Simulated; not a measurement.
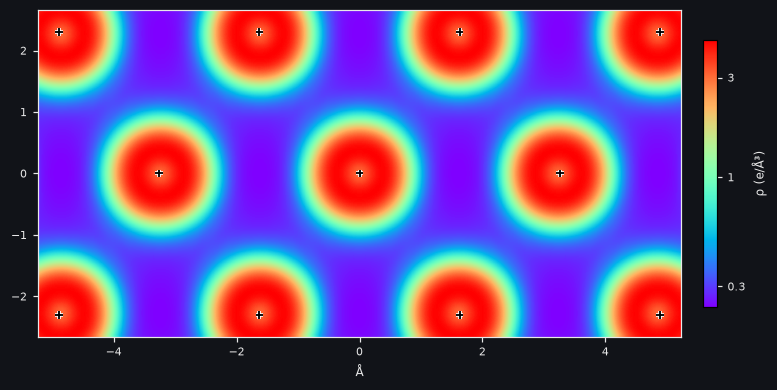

The valence charge density (pseudo) on a plane through atoms (crosses mark nuclei in the plane).

The calculation used Kohn-Sham DFT of a periodic cell, r2SCAN with rVV10, built-in PAW.

Candidates:
A. Ta, a = 3.26 Å, b = 3.26 Å, c = 3.26 Å, α = 90.00°, β = 90.00°, γ = 90.00°. Space group Im-3m; computed pressure about 6 GPa in this cell.
B. CdSe, a = 6.10 Å, b = 6.10 Å, c = 6.10 Å, α = 90.00°, β = 90.00°, γ = 90.00°. Space group F-43m; a cell that goes back to a database of computed crystals (as listed there, or changed since), not necessarily the ambient phase.

Q: Which system is this?

A: Candidate A: Ta on the (110) plane of the conventional cell, which holds Ta. Ta–Ta (2.82 Å): the density is about 0.32 e/Å³ at the midpoint.

Cost: of two timed runs behind this, the shorter took 3.8 s of wall time and the longer 4.2 s, on 1 to 2 threads of Intel Xeon 6975P-C (Granite Rapids) or Intel Xeon Platinum 8259CL (Skylake/Cascade Lake). Shared hosts; development build.
